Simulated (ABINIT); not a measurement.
# Geometry relaxation, with input and output: MoSi2 (part 4 of 4)

MoSi2 (I4/mmm, 3 atoms in the cell); Kohn-Sham DFT of a periodic cell, PBEsol, JTH PAW PBE v2.0, no spin polarisation (ABINIT 10.8.3); cutoff 408.17 eV, 12×12×12 k-mesh, fermi-dirac of 0.05 eV. The structure derives from an entry of the Crystallography Open Database.

Geometry of the input (Å; fractional positions):
```
-1.6000  1.6000  3.9305
1.6000  -1.6000  3.9305
1.6000  1.6000  -3.9305
Mo 0.0000  0.0000  0.0000
Si 0.6670  0.6670  0.0000
Si 0.3330  0.3330  0.0000
```

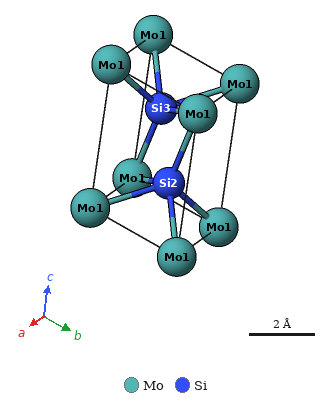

The geometry at step 4 of the log (ball-and-stick view of the reduced cell, seen slightly off an axis; atoms are numbered from 1 in the order of the input).

**Trajectory as extended XYZ (Å, eV, eV/Å), 8 frames, from step=0 to step=7**
```
3
Lattice="-1.6000 1.6000 3.9305 1.6000 -1.6000 3.9305 1.6000 1.6000 -3.9305" Properties=species:S:1:pos:R:3:forces:R:3 step=0 energy=-2091.70451
Mo    0.0000    0.0000    0.0000    0.0000   0.0000   0.0000
Si    0.0000    0.0000    5.2433    0.0000   0.0000  -0.3183
Si    0.0000    0.0000    2.6177    0.0000   0.0000   0.3183
3
Lattice="-1.5967 1.5967 3.9176 1.5967 -1.5967 3.9176 1.5967 1.5967 -3.9176" Properties=species:S:1:pos:R:3:forces:R:3 step=1 energy=-2091.70946
Mo    0.0000    0.0000    0.0000    0.0000   0.0000   0.0000
Si    0.0000    0.0000    5.2229    0.0000   0.0000  -0.2453
Si    0.0000    0.0000    2.6124    0.0000   0.0000   0.2453
3
Lattice="-1.5945 1.5945 3.9079 1.5945 -1.5945 3.9079 1.5945 1.5945 -3.9079" Properties=species:S:1:pos:R:3:forces:R:3 step=2 energy=-2091.71160
Mo    0.0000    0.0000    0.0000    0.0000   0.0000   0.0000
Si    0.0000    0.0000    5.2047    0.0000   0.0000  -0.1378
Si    0.0000    0.0000    2.6110    0.0000   0.0000   0.1378
3
Lattice="-1.5946 1.5946 3.9074 1.5946 -1.5946 3.9074 1.5946 1.5946 -3.9074" Properties=species:S:1:pos:R:3:forces:R:3 step=3 energy=-2091.71226
Mo    0.0000    0.0000    0.0000    0.0000   0.0000   0.0000
Si    0.0000    0.0000    5.2010    0.0000   0.0000  -0.0778
Si    0.0000    0.0000    2.6137    0.0000   0.0000   0.0778
3
Lattice="-1.5956 1.5956 3.9104 1.5956 -1.5956 3.9104 1.5956 1.5956 -3.9104" Properties=species:S:1:pos:R:3:forces:R:3 step=4 energy=-2091.71279
Mo    0.0000    0.0000    0.0000    0.0000   0.0000   0.0000
Si    0.0000    0.0000    5.2009    0.0000   0.0000  -0.0010
Si    0.0000    0.0000    2.6199    0.0000   0.0000   0.0010
3
Lattice="-1.5959 1.5959 3.9119 1.5959 -1.5959 3.9119 1.5959 1.5959 -3.9119" Properties=species:S:1:pos:R:3:forces:R:3 step=5 energy=-2091.71281
Mo    0.0000    0.0000    0.0000    0.0000   0.0000   0.0000
Si    0.0000    0.0000    5.2027    0.0000   0.0000   0.0018
Si    0.0000    0.0000    2.6212    0.0000   0.0000  -0.0018
3
Lattice="-1.5959 1.5959 3.9124 1.5959 -1.5959 3.9124 1.5959 1.5959 -3.9124" Properties=species:S:1:pos:R:3:forces:R:3 step=6 energy=-2091.71281
Mo    0.0000    0.0000    0.0000    0.0000   0.0000   0.0000
Si    0.0000    0.0000    5.2033    0.0000   0.0000   0.0001
Si    0.0000    0.0000    2.6214    0.0000   0.0000  -0.0001
3
Lattice="-1.5959 1.5959 3.9125 1.5959 -1.5959 3.9125 1.5959 1.5959 -3.9125" Properties=species:S:1:pos:R:3:forces:R:3 step=7 energy=-2091.71281
Mo    0.0000    0.0000    0.0000    0.0000   0.0000   0.0000
Si    0.0000    0.0000    5.2035    0.0000   0.0000  -0.0002
Si    0.0000    0.0000    2.6215    0.0000   0.0000   0.0002
```

**Key numbers**

- outcome: converged
- space group (tolerance 0.01 Å): I4/mmm (139)
- electrons treated: 22
- free energy: −2091.7128 eV
- Fermi energy: 12.219 eV
- gap on the k-point mesh: none (metallic)
- pressure: 0.00 GPa
- final volume: 39.86 Å³
- largest force (length of the vector) at the end: under 0.001 eV/Å
- final cell: a = 4.517 Å, b = 4.517 Å, c = 4.517 Å, α = 138.62°, β = 138.62°, γ = 59.96°
- hardware: 1 thread of Arm Neoverse V1, 24 GiB of memory available, shared host
- wall time: 16 min
- peak memory: 0.19 GiB
